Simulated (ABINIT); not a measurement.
Run report: HfC, geometry relaxation (part 1 of 2)

The run: geometry relaxation of HfC (Fm-3m, 2 atoms in the cell). Method and program: Kohn-Sham DFT of a periodic cell, PBEsol, JTH PAW PBE v2.0 (ABINIT 10.8.3).

The structure derives from an entry of the Crystallography Open Database. The run did not end well.

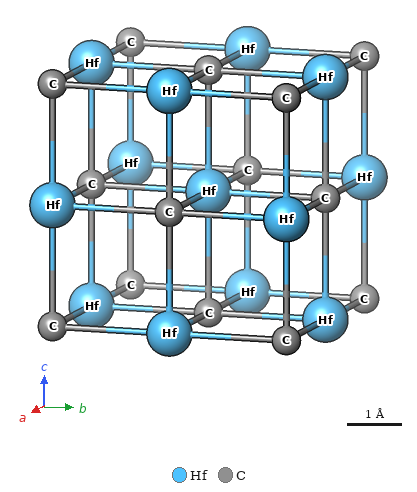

The input geometry (ball-and-stick view of the cell 4 times as large as that of the calculation, set on its symmetry axes, seen slightly off an axis). An atom can appear more than once, as a periodic image.

Input file
```
# Pseudopotentials
pp_dirpath "./"
pseudos "Hf.GGA_PBE-JTH.xml, C.GGA_PBE-JTH.xml"

# Structure
acell 3.2880465325 3.2880465325 3.2880465325 Angstrom
rprim
     0.0000000000     0.7071067812     0.7071067812
     0.7071067812     0.0000000000     0.7071067812
     0.7071067812     0.7071067812     0.0000000000
ntypat 2
znucl 72 6
natom 2
typat 1 2
xred
     0.5000000000     0.5000000000     0.5000000000
     0.0000000000     0.0000000000     0.0000000000
chkprim 0
chksymtnons 0
tolsym 1.0e-6

# Plane-wave basis
ecut 19.0
pawecutdg 38.0
pawxcdev 0

# k points
kptopt 1
ngkpt 10 10 10
nshiftk 1
shiftk 0.0 0.0 0.0

# Exchange and correlation
ixc -116133

# Bands and occupations
nband 12
occopt 3
tsmear 0.00183747

# SCF cycle
nstep 100
tolvrs 1.0e-9

# Output
iomode 3
prtwf 0
prtden 0
prteig 0
prtebands 0
enunit 2

# Relaxation
ionmov 22
ntime 60
tolmxf 5.0e-5
optcell 2
dilatmx 1.08
ecutsm 0.5
strtarget 3*-6.797862e-04 3*0.0
```

Hardware: 1 thread of Intel Xeon (Granite Rapids), 32 GiB of memory available, shared host.

Run as:
```bash
abinit run.abi > log 2>&1
```

Output
```
.Version 10.8.3 of ABINIT
 Symmetries : space group Fm -3 m (#225); Bravais cF (face-center cubic)
================================================================================
 Values of the parameters that define the memory need of the present run
     intxc =       0    ionmov =      22      iscf =      17    lmnmax =      18
     lnmax =       6     mgfft =      30  mpssoang =       3    mqgrid =    3001
     natom =       2  nloc_mem =       2    nspden =       1   nspinor =       1
    nsppol =       1      nsym =      48    n1xccc =       1    ntypat =       2
    occopt =       3   xclevel =       2
       mpw =         873          nfft =       27000          nkpt =          47
 PAW method is used; the additional fine FFT grid is defined by:
   mgfftf=        40    nfftf =     64000
================================================================================
================================================================================

--------------------------------------------------------------------------------
------------- Echo of variables that govern the present computation ------------
--------------------------------------------------------------------------------
 -outvars: echo values of preprocessed input variables --------
            acell      6.2135074357E+00  6.2135074357E+00  6.2135074357E+00 Bohr
              amu      1.78490000E+02  1.20110000E+01
          chkprim           0
      chksymtnons           0
          dilatmx      1.08000000E+00
             ecut      1.90000000E+01 Hartree
           ecutsm      5.00000000E-01 Hartree
           enunit           2
           ionmov          22
              ixc     -116133
         kptrlatt       10    0    0      0   10    0      0    0   10
          kptrlen      6.21350744E+01
            natom           2
            nband          12
            ngfft          30      30      30
          ngfftdg          40      40      40
             nkpt          47
            nstep         100
             nsym          48
            ntime          60
           ntypat           2
           occopt           3
          optcell           2
        pawecutdg      3.80000000E+01 Hartree
         pawxcdev           0
           prtden           0
        prtebands           0
           prteig           0
            prtwf           0
            rprim      0.0000000000E+00  7.0710678120E-01  7.0710678120E-01
                       7.0710678120E-01  0.0000000000E+00  7.0710678120E-01
                       7.0710678120E-01  7.0710678120E-01  0.0000000000E+00
          spgroup         225
        strtarget     -6.79786200E-04 -6.79786200E-04 -6.79786200E-04
                       0.00000000E+00  0.00000000E+00  0.00000000E+00
           tolsym      1.00000000E-06
           tolvrs      1.00000000E-09
           tsmear      1.83747000E-03 Hartree
            typat      1  2
           useylm           1
           xangst      2.3250000000E+00  2.3250000000E+00  2.3250000000E+00
                       0.0000000000E+00  0.0000000000E+00  0.0000000000E+00
            xcart      4.3936132428E+00  4.3936132428E+00  4.3936132428E+00
                       0.0000000000E+00  0.0000000000E+00  0.0000000000E+00
             xred      5.0000000000E-01  5.0000000000E-01  5.0000000000E-01
                       0.0000000000E+00  0.0000000000E+00  0.0000000000E+00
            znucl       72.00000    6.00000

================================================================================

 chkinp: Checking input parameters for consistency.

================================================================================
== DATASET  1 ==================================================================

--- !DatasetInfo
iteration_state: {dtset: 1, }
dimensions: {natom: 2, nkpt: 47, mband: 12, nsppol: 1, nspinor: 1, nspden: 1, mpw: 873, }
cutoff_energies: {ecut:  19.0, pawecutdg:  38.0, }
electrons: {nelect:   1.60000000E+01, charge:   0.00000000E+00, occopt:   3.00000000E+00, tsmear:   1.83747000E-03, }
meta: {optdriver: 0, ionmov: 22, optcell: 2, iscf: 17, paral_kgb: 0, }
...

 Real(R)+Recip(G) space primitive vectors, cartesian coordinates (Bohr,Bohr^-1):
 R(1)=  0.0000000  4.3936132  4.3936132  G(1)= -0.1138016  0.1138016  0.1138016
 R(2)=  4.3936132  0.0000000  4.3936132  G(2)=  0.1138016 -0.1138016  0.1138016
 R(3)=  4.3936132  4.3936132  0.0000000  G(3)=  0.1138016  0.1138016 -0.1138016
 Unit cell volume ucvol=  1.6962719E+02 bohr^3
 Angles (23,13,12)=  6.00000000E+01  6.00000000E+01  6.00000000E+01 degrees

 Coarse grid specifications (used for wave-functions):

 getcut: wavevector=  0.0000  0.0000  0.0000  ngfft=  30  30  30
         ecut(hartree)=     22.162   => boxcut(ratio)=   2.28087

 getcut : COMMENT -
  Note that boxcut > 2.2 ; recall that boxcut=Gcut(box)/Gcut(sphere) = 2
  is sufficient for exact treatment of convolution.
  Such a large boxcut is a waste : you could raise ecut
  e.g. ecut=   28.823230 Hartrees makes boxcut=2

 Fine grid specifications (used for densities):

 getcut: wavevector=  0.0000  0.0000  0.0000  ngfft=  40  40  40
         ecut(hartree)=     44.323   => boxcut(ratio)=   2.14804

--- Pseudopotential description ------------------------------------------------
- pspini: atom type   1  psp file is ./Hf.GGA_PBE-JTH.xml
 Pseudopotential format is: paw10
 basis_size (lnmax)=  6 (lmn_size= 18), orbitals=   0   0   1   1   2   2
 Spheres core radius: rc_sph= 2.41119446
 Shapefunction is SIN type: shapef(r)=[sin(pi*r/rshp)/(pi*r/rshp)]**2
 Radius for shape functions =  2.41119446
 Compensation charge density is not taken into account in XC energy/potential

- pspini: atom type   2  psp file is ./C.GGA_PBE-JTH.xml
 Pseudopotential format is: paw10
 basis_size (lnmax)=  4 (lmn_size=  8), orbitals=   0   0   1   1
 Spheres core radius: rc_sph= 1.50736703
 Shapefunction is SIN type: shapef(r)=[sin(pi*r/rshp)/(pi*r/rshp)]**2
 Radius for shape functions =  1.30052589
 Compensation charge density is not taken into account in XC energy/potential

   1.55524723E+03                                ecore*ucvol(ha*bohr**3)
--------------------------------------------------------------------------------

================================================================================

=== [ionmov=22] Limited-memory Broyden-Fletcher-Goldfarb-Shanno method
================================================================================

--- Iteration: ( 1/60) Internal Cycle: (1/1)
--------------------------------------------------------------------------------

---SELF-CONSISTENT-FIELD CONVERGENCE--------------------------------------------

--- !BeginCycle
iteration_state: {dtset: 1, itime: 1, icycle: 1, }
solver: {iscf: 17, nstep: 100, nline: 4, wfoptalg: 10, }
tolerances: {tolvrs: 1.00E-09, }
...

     iter   Etot(hartree)      deltaE(h)  residm     nres2
 ETOT  1  -55.309946302276    -5.531E+01 2.926E+00 1.551E+01
 ETOT  2  -55.892653036092    -5.827E-01 7.651E-02 2.509E+00
 ETOT  3  -55.890012895283     2.640E-03 2.475E-02 2.973E-01
 ETOT  4  -55.889924323645     8.857E-05 6.566E-03 6.242E-02
 ETOT  5  -55.889765550640     1.588E-04 2.800E-03 9.919E-04
 ETOT  6  -55.889773747187    -8.197E-06 1.679E-03 3.167E-04
 ETOT  7  -55.889773314875     4.323E-07 7.584E-04 4.414E-05
 ETOT  8  -55.889773285102     2.977E-08 8.448E-04 3.902E-06
 ETOT  9  -55.889773279906     5.196E-09 3.845E-04 4.452E-07
 ETOT 10  -55.889773279790     1.163E-10 3.801E-04 4.006E-09
 ETOT 11  -55.889773279787     2.998E-12 1.805E-04 3.057E-10

 At SCF step   11       nres2   =  3.06E-10 < tolvrs=  1.00E-09 =>converged.

 Cartesian components of stress tensor (hartree/bohr^3)
  sigma(1 1)=  2.16104871E-04  sigma(3 2)=  0.00000000E+00
  sigma(2 2)=  2.16104871E-04  sigma(3 1)=  0.00000000E+00
  sigma(3 3)=  2.16104871E-04  sigma(2 1)=  0.00000000E+00

--- !ResultsGS
iteration_state: {dtset: 1, itime: 1, icycle: 1, }
comment   : Summary of ground state results
lattice_vectors:
- [  0.0000000,   4.3936132,   4.3936132, ]
- [  4.3936132,   0.0000000,   4.3936132, ]
- [  4.3936132,   4.3936132,   0.0000000, ]
lattice_lengths: [   6.21351,    6.21351,    6.21351, ]
lattice_angles: [ 60.000,  60.000,  60.000, ] # degrees, (23, 13, 12)
lattice_volume:   1.6962719E+02
convergence: {deltae:  2.998E-12, res2:  3.057E-10, residm:  1.805E-04, diffor: null, }
etotal    :  -5.58897733E+01
entropy   :   0.00000000E+00
fermie    :   5.06846047E-03
cartesian_stress_tensor: # hartree/bohr^3
- [  2.16104871E-04,   0.00000000E+00,   0.00000000E+00, ]
- [  0.00000000E+00,   2.16104871E-04,   0.00000000E+00, ]
- [  0.00000000E+00,   0.00000000E+00,   2.16104871E-04, ]
pressure_GPa:  -6.3580E+00
xred      :
- [  5.0000E-01,   5.0000E-01,   5.0000E-01, Hf]
- [  0.0000E+00,   0.0000E+00,   0.0000E+00,  C]
cartesian_forces: # hartree/bohr
- [ -0.00000000E+00,  -0.00000000E+00,  -0.00000000E+00, ]
- [ -0.00000000E+00,  -0.00000000E+00,  -0.00000000E+00, ]
force_length_stats: {min:   0.00000000E+00, max:   0.00000000E+00, mean:   0.00000000E+00, }
...

 Integrated electronic density in atomic spheres:
 ------------------------------------------------
 Atom  Sphere_radius  Integrated_density
    1        2.41119          9.57427673
    2        1.50737          2.39594925

---OUTPUT-----------------------------------------------------------------------
```
